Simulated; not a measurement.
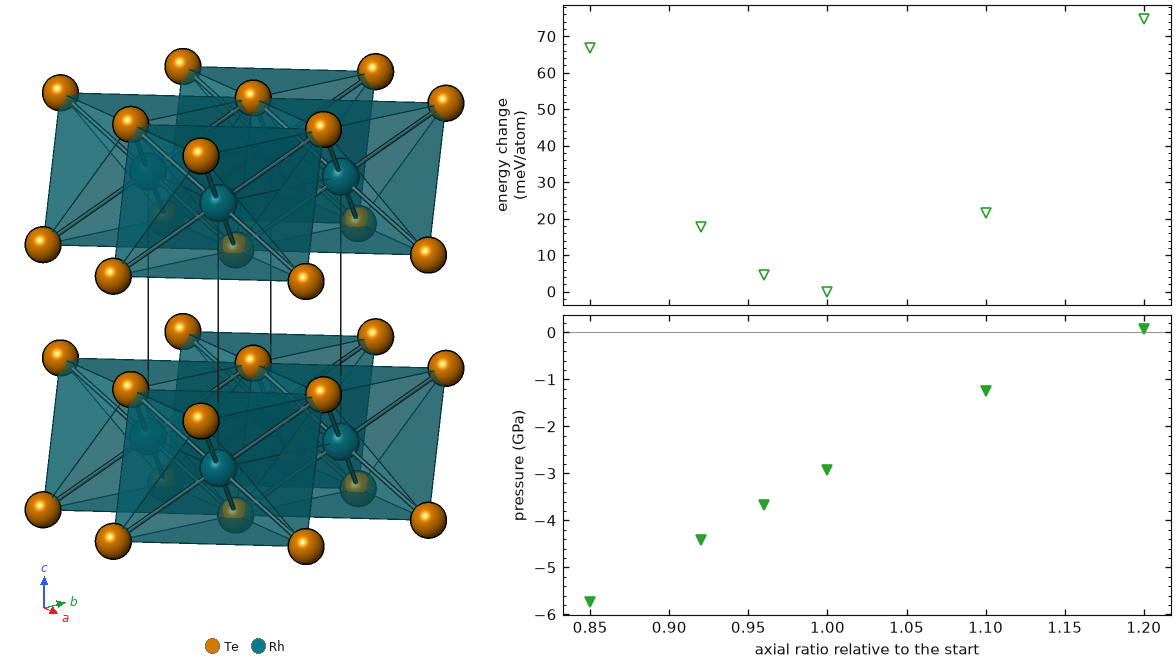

The plot gives the computed energy change and pressure against relative axial ratio for Te₂Rh, space group P-3m1 (No. 164). The cell is drawn beside the plot.

The given structure:
```
CELL_PARAMETERS angstrom
3.92000 0.00000 0.00000
-1.96000 3.39482 0.00000
0.00000 0.00000 5.41000
ATOMIC_POSITIONS crystal
Te 0.33333 0.66667 0.25000
Te 0.66667 0.33333 0.75000
Rh 0.00000 0.00000 0.00000
```

How it was computed, with an electronic-structure code: deformation of a crystal at fixed volume, lengths along the axis scaled against those across it, fractional coordinates fixed, by plane-wave density functional theory with PAW datasets, free energies less that of the undisturbed cell, pressure positive in compression; scalar-relativistic. Level: LDA, no spin polarisation.

wave cutoff 420 eV; k mesh 15×15×10; occupations Gaussian; smearing width 0.15 eV; k shift (0, 0, 0) (mesh steps); start as given; path axial; axis direction (0, 0, 1) (Cartesian unit vector).

**Where is the energy change lowest, and are there other minima?**

The lowest computed point is at relative axial ratio 1.00 (0.00 meV/atom), and no other minimum shows.

**How does the pressure vary with relative axial ratio?**

It rises from −5.732 GPa at relative axial ratio 0.85 to 0.076 GPa at 1.20.

Caveats: reference crystal is not relaxed; the atomic fractions, and in a volume scan the shape, are frozen while scaling, which makes layered, chain and framework solids too stiff.

Cost: 6 of the runs behind this (LDA single point; inputs of 3 atoms) took 13 to 18 s of wall time each (median 14 s), on one thread (processor not recorded). The program was a development build.
